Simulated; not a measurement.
## What a change does: single-point calculation on AlGa$_{3}$N$_{4}$

System: AlGa$_{3}$N$_{4}$ (R3m, 8 atoms in the cell).
Method of run 1: DFT LDA, scalar-relativistic, plane waves, PAW, PAW set soft_1, no spin polarisation.

The structure derives from a Materials Project entry. Text and figures count atoms from 1; the logs count them from 0 in places.

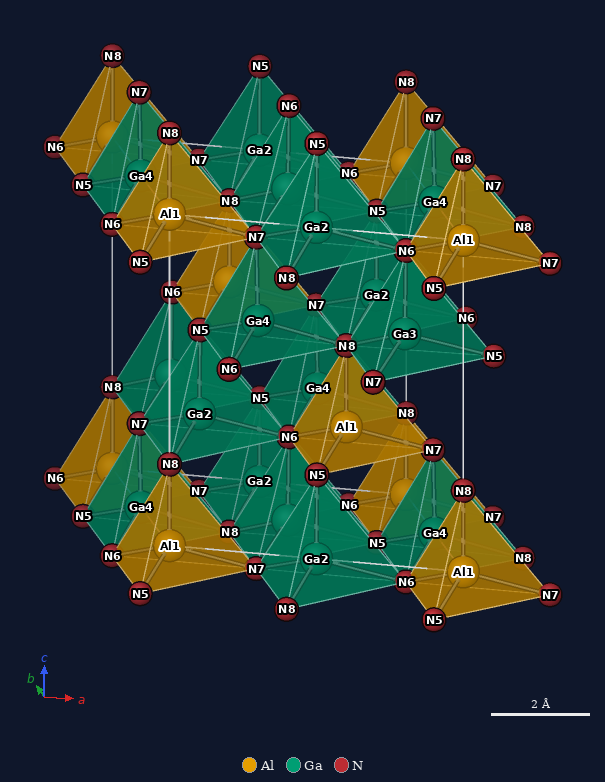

Fig. 1: The input geometry (polyhedral view of the cell 3 times as large as that of the calculation, set on its symmetry axes, seen slightly off an axis; polyhedra are completed across the faces of the cell; atoms are numbered from 1 in the order of the input). An atom can appear more than once, as a periodic image.

Input file, run 1:
```yaml
crystal:
  lattice:
    - [4.3824846439, -0.1549363258, -0.1549363258]
    - [-0.1549363258, 4.3824846439, -0.1549363258]
    - [-0.1549363258, -0.1549363258, 4.3824846439]
  atoms:
    - { symbol: Al, position: [0.0, 0.0, 0.0] }
    - { symbol: Ga, position: [0.5, 0.5, 0.0] }
    - { symbol: Ga, position: [0.5, 0.0, 0.5] }
    - { symbol: Ga, position: [0.0, 0.5, 0.5] }
    - { symbol: "N", position: [0.7548078379, 0.7548078379, 0.2451921621] }
    - { symbol: "N", position: [0.7548078379, 0.2451921621, 0.7548078379] }
    - { symbol: "N", position: [0.2451921621, 0.7548078379, 0.7548078379] }
    - { symbol: "N", position: [0.2451921621, 0.2451921621, 0.2451921621] }
basis:
  ecutwfc: 520.0
kpoints:
  mp_grid: { grid: [6, 6, 6] }
hamiltonian:
  xc: lda
  pseudopotentials: { kind: paw, paw: { folder: soft_1 } }
scf:
  occupations: { method: gaussian, width: 0.05 }
output:
  forces: true
  stress: true
  eigenvalues: true
```

Launched with:
```bash
dft run input.yaml --threads 2 --pin off --max-ram 4096MiB --backend cpu --events-out ev --progress --plain --runs-dir out
```

Hardware: 2 threads of Arm Neoverse V2, 24 GiB of memory available, shared host.

Output, shortened to warnings, some set-up lines, iterations and results (run 1):
```
Warning: [file] the record states the generating functional pbe (its physics header spells it `PBE`), which answers neither for hamiltonian.xc's functional nor for the lda family's — results may be inconsistent (PPs are generated against a specific XC)
Warning: [file] the record states the generating functional pbe (its physics header spells it `PBE`), which answers neither for hamiltonian.xc's functional nor for the lda family's — results may be inconsistent (PPs are generated against a specific XC)
Warning: [file] the record states the generating functional pbe (its physics header spells it `PBE`), which answers neither for hamiltonian.xc's functional nor for the lda family's — results may be inconsistent (PPs are generated against a specific XC)
Basis set: ecut = 520 eV, 2271 PW (Γ)
Symmetry: 6 space group operations
k-points: 32 of 216 (time reversal used)
Initial density: superposition of atomic densities (chi_scale 0.1, normalization cell, long waves kept (reshape's long-wave potential 0.04 eV rms))
[...]
SCF iter   1: F=—  HF=-13138.741496 eV  |F-HF|=—  |Δ(HF+E_count)|=         —  Δρ=1.23e-1  dr2=1.19e1  ethr=3.10e-3  ⟨swp⟩=6.5  Hψ=4856  notcnv=0  defer=1
SCF iter   2: F=—  HF=-13135.398167 eV  |F-HF|=—  |Δ(HF+E_count)|=    3.34e0  Δρ=4.78e-2  dr2=1.12e0  ethr=3.10e-3  ⟨swp⟩=2.8  Hψ=2741  notcnv=0  defer=113
SCF iter   3: F=—  HF=-13135.070052 eV  |F-HF|=—  |Δ(HF+E_count)|=   3.28e-1  Δρ=1.94e-2  dr2=2.24e-1  ethr=1.81e-3  ⟨swp⟩=2.0  Hψ=1300  notcnv=0  defer=113
SCF iter   4: F=—  HF=-13134.992598 eV  |F-HF|=—  |Δ(HF+E_count)|=   7.75e-2  Δρ=2.61e-3  dr2=5.80e-3  ethr=3.62e-4  ⟨swp⟩=3.0  Hψ=2264  notcnv=0  defer=113
SCF iter   5: F=—  HF=-13134.991164 eV  |F-HF|=—  |Δ(HF+E_count)|=   1.43e-3  Δρ=2.50e-3  dr2=2.33e-3  ethr=9.36e-6  ⟨swp⟩=2.0  Hψ=2268  notcnv=0  defer=81
SCF iter   6: F=—  HF=-13134.990983 eV  |F-HF|=—  |Δ(HF+E_count)|=   1.81e-4  Δρ=8.94e-4  dr2=3.56e-4  ethr=3.76e-6  ⟨swp⟩=2.0  Hψ=1562  notcnv=0  defer=81
SCF iter   7: F=—  HF=-13134.990932 eV  |F-HF|=—  |Δ(HF+E_count)|=   5.13e-5  Δρ=2.03e-4  dr2=2.46e-5  ethr=5.74e-7  ⟨swp⟩=2.1  Hψ=2001  notcnv=0  defer=81
SCF iter   8: F=—  HF=-13134.990923 eV  |F-HF|=—  |Δ(HF+E_count)|=   9.29e-6  Δρ=4.70e-5  dr2=1.93e-6  ethr=3.97e-8  ⟨swp⟩=2.0  Hψ=2188  notcnv=0  defer=81
SCF iter   9: F=-13134.990923 eV  HF=-13134.990923 eV  |F-HF|=7.59e-9  |Δ(HF+E_count)|=   2.80e-7  Δρ=9.00e-6  dr2=5.99e-8  ethr=1.61e-10  ⟨swp⟩=9.2  Hψ=6192  notcnv=0
SCF 1 converged in 9 iterations: F = -13134.990923 eV  dr2 = 5.99e-8
SCF converged after 9 iterations
Free energy (F): -13134.990923 eV
Harris-Foulkes:  -13134.990923 eV  (|F-HF|=7.59e-9)
Internal energy: -13134.990923 eV  (E = F + TS)
E sigma→0 (E₀):  -13134.990923 eV
Fermi energy:    10.958555 eV
--- Per-component energies (eV) ---
  E_band       = 12.188118
  E_kinetic    = 889.060511
  E_local      = -4780.597493  (includes V_loc(G=0)·N_el)
  E_nonlocal   = -106.523182
  E_hartree    = 2930.446966
  E_xc         = -466.033406
  E_vxc        = -504.113122  (∫ρ·V_xc dr)
  E_paw        = -6683.787301  (= ΣΔE_a)
  E_vpaw       = -1346.528782  (= ΣTr[D̂ρ^β])
  E_aug_tail   = -0.000116  (compensation charges beyond the density's cutoff)
  E_ewald      = -4923.118239
  E_core_change = 5.561337  (= ΣΔE_core)
  E_smearing   = -0.000000  (= −TS)
  E_closure    = 0.000000  (closes the sum)
  Σ components = -13134.990923   (vs F -13134.990923, Δ=0.00e0)
--- Forces (eV/Å), atoms counted from 1 ---
  atom   1  Al    -1.18688047    -1.18688047    -1.18688047
  atom   2  Ga    -1.24825609    -1.24825609    -1.14472675
  atom   3  Ga    -1.24825609    -1.14472675    -1.24825609
  atom   4  Ga    -1.14472675    -1.24825609    -1.24825609
  atom   5  N      1.23295503     1.23295503     1.10841402
  atom   6  N      1.23295503     1.10841402     1.23295503
  atom   7  N      1.10841402     1.23295503     1.23295503
  atom   8  N      1.25368089     1.25368089     1.25368089
  max |Σ_I F_I| component: 1.14e-4 eV/Å
--- Stress (GPa, compression-positive) ---
       11.441469      18.818106      18.818106
       18.818106      11.441469      18.818106
       18.818106      18.818106      11.441469
  P = ⅓ Tr σ = 11.4415 GPa (114.415 kbar)
```

For run 2 the input was changed thus:
```diff
-    - [4.3824846439, -0.1549363258, -0.1549363258]
-    - [-0.1549363258, 4.3824846439, -0.1549363258]
-    - [-0.1549363258, -0.1549363258, 4.3824846439]
+    - [4.3382171223, 0.1033646631, 0.1033646631]
+    - [0.1033646631, 4.3382171223, 0.1033646631]
+    - [0.1033646631, 0.1033646631, 4.3382171223]
```

Predict how the results change.

With the same functional and potentials, run 2 lies 56.6 meV per atom lower. The gap on the mesh goes from 2.33 to 2.71 eV. The pressure goes from 11.44 to 16.13 GPa. The largest force goes from 2.171 to 0.941 eV/Å. The volume per atom goes from 10.48 to 10.19 Å³. The number of SCF iterations is the same. The plane waves at Γ go from 2271 to 2229.

Output, shortened to warnings, some set-up lines, iterations and results (run 2):
```
Warning: [file] the record states the generating functional pbe (its physics header spells it `PBE`), which answers neither for hamiltonian.xc's functional nor for the lda family's — results may be inconsistent (PPs are generated against a specific XC)
Warning: [file] the record states the generating functional pbe (its physics header spells it `PBE`), which answers neither for hamiltonian.xc's functional nor for the lda family's — results may be inconsistent (PPs are generated against a specific XC)
Warning: [file] the record states the generating functional pbe (its physics header spells it `PBE`), which answers neither for hamiltonian.xc's functional nor for the lda family's — results may be inconsistent (PPs are generated against a specific XC)
Basis set: ecut = 520 eV, 2229 PW (Γ)
Symmetry: 6 space group operations
k-points: 32 of 216 (time reversal used)
Initial density: superposition of atomic densities (chi_scale 0.1, normalization cell, long waves kept (reshape's long-wave potential 0.04 eV rms))
[...]
SCF iter   1: F=—  HF=-13139.284135 eV  |F-HF|=—  |Δ(HF+E_count)|=         —  Δρ=1.26e-1  dr2=1.21e1  ethr=3.10e-3  ⟨swp⟩=6.5  Hψ=4768  notcnv=0
SCF iter   2: F=—  HF=-13135.848587 eV  |F-HF|=—  |Δ(HF+E_count)|=    3.44e0  Δρ=4.85e-2  dr2=1.13e0  ethr=3.10e-3  ⟨swp⟩=2.8  Hψ=2743  notcnv=0  defer=116
SCF iter   3: F=—  HF=-13135.520608 eV  |F-HF|=—  |Δ(HF+E_count)|=   3.28e-1  Δρ=1.97e-2  dr2=2.19e-1  ethr=1.82e-3  ⟨swp⟩=2.0  Hψ=1305  notcnv=0  defer=116
SCF iter   4: F=—  HF=-13135.445344 eV  |F-HF|=—  |Δ(HF+E_count)|=   7.53e-2  Δρ=2.52e-3  dr2=5.24e-3  ethr=3.53e-4  ⟨swp⟩=3.0  Hψ=2253  notcnv=0  defer=116
SCF iter   5: F=—  HF=-13135.444010 eV  |F-HF|=—  |Δ(HF+E_count)|=   1.33e-3  Δρ=2.50e-3  dr2=2.17e-3  ethr=8.45e-6  ⟨swp⟩=2.0  Hψ=2259  notcnv=0  defer=84
SCF iter   6: F=—  HF=-13135.443852 eV  |F-HF|=—  |Δ(HF+E_count)|=   1.59e-4  Δρ=8.66e-4  dr2=3.02e-4  ethr=3.50e-6  ⟨swp⟩=2.2  Hψ=1690  notcnv=0  defer=84
SCF iter   7: F=—  HF=-13135.443804 eV  |F-HF|=—  |Δ(HF+E_count)|=   4.75e-5  Δρ=1.88e-4  dr2=1.87e-5  ethr=4.87e-7  ⟨swp⟩=2.0  Hψ=1696  notcnv=0  defer=84
SCF iter   8: F=—  HF=-13135.443799 eV  |F-HF|=—  |Δ(HF+E_count)|=   4.92e-6  Δρ=5.36e-5  dr2=2.33e-6  ethr=3.02e-8  ⟨swp⟩=2.0  Hψ=2191  notcnv=0  defer=84
SCF iter   9: F=-13135.443799 eV  HF=-13135.443799 eV  |F-HF|=1.54e-8  |Δ(HF+E_count)|=   5.75e-7  Δρ=8.84e-6  dr2=5.98e-8  ethr=1.61e-10  ⟨swp⟩=9.2  Hψ=5905  notcnv=0
SCF 1 converged in 9 iterations: F = -13135.443799 eV  dr2 = 5.98e-8
SCF converged after 9 iterations
Free energy (F): -13135.443799 eV
Harris-Foulkes:  -13135.443799 eV  (|F-HF|=1.54e-8)
Internal energy: -13135.443799 eV  (E = F + TS)
E sigma→0 (E₀):  -13135.443799 eV
Fermi energy:    11.474563 eV
--- Per-component energies (eV) ---
  E_band       = 35.857386
  E_kinetic    = 893.345014
  E_local      = -4702.477658  (includes V_loc(G=0)·N_el)
  E_nonlocal   = -105.912059
  E_hartree    = 2902.399564
  E_xc         = -467.556708
  E_vxc        = -506.072310  (∫ρ·V_xc dr)
  E_paw        = -6684.714477  (= ΣΔE_a)
  E_vpaw       = -1347.821852  (= ΣTr[D̂ρ^β])
  E_aug_tail   = -0.000086  (compensation charges beyond the density's cutoff)
  E_ewald      = -4976.088725
  E_core_change = 5.561337  (= ΣΔE_core)
  E_smearing   = -0.000000  (= −TS)
  E_closure    = 0.000000  (closes the sum)
  Σ components = -13135.443799   (vs F -13135.443799, Δ=0.00e0)
--- Forces (eV/Å), atoms counted from 1 ---
  atom   1  Al     0.46822225     0.46822225     0.46822225
  atom   2  Ga     0.48671791     0.48671791     0.47427792
  atom   3  Ga     0.48671791     0.47427792     0.48671791
  atom   4  Ga     0.47427792     0.48671791     0.48671791
  atom   5  N     -0.45527033    -0.45527033    -0.46174295
  atom   6  N     -0.45527033    -0.46174295    -0.45527033
  atom   7  N     -0.46174295    -0.45527033    -0.45527033
  atom   8  N     -0.54357124    -0.54357124    -0.54357124
  max |Σ_I F_I| component: 8.11e-5 eV/Å
--- Stress (GPa, compression-positive) ---
       16.125102     -11.314933     -11.314933
      -11.314933      16.125102     -11.314933
      -11.314933     -11.314933      16.125102
  P = ⅓ Tr σ = 16.1251 GPa (161.251 kbar)
```

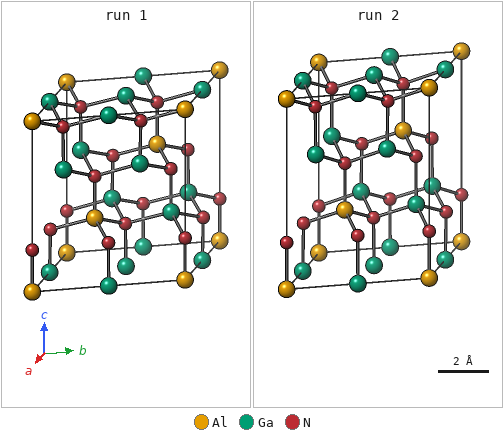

Fig. 2: The two input geometries at one scale (ball-and-stick view of the cell 3 times as large as that of the calculation, set on its symmetry axes, seen slightly off an axis). The atoms keep their places relative to the cell (all moves are under 0.005 Å). The volume changes by −2.8 %, with a = b 6.417 → 5.989 Å (−6.7 %), c 7.054 → 7.872 Å (+11.6 %). Among the contacts that change: Ga–N 1.775 → 1.981 Å, Al–N 1.730 → 1.930 Å, Ga–N 1.957 → 1.861 Å, Al–N 1.906 → 1.814 Å.

The two runs side by side:

```tsv
quantity	run 1	run 2
outcome	converged	converged
free energy per atom (eV)	−1641.8739	−1641.9305
gap on the mesh (eV)	2.33	2.71
pressure (GPa)	11.44	16.13
volume per atom (Å³)	10.48	10.19
largest force (eV/Å)	2.171	0.941
SCF iterations	9	9
irreducible k-points	32	32
plane waves at Γ	2271	2229
wall time (shared host)	7 s	6.9 s
```

For both runs: Warnings: the PAW datasets were made with another functional. For run 1: The cell is under a pressure of 11.4 GPa at this level, so it is not at its volume of zero pressure. For run 2: The cell is under a pressure of 16.1 GPa at this level, so it is not at its volume of zero pressure.
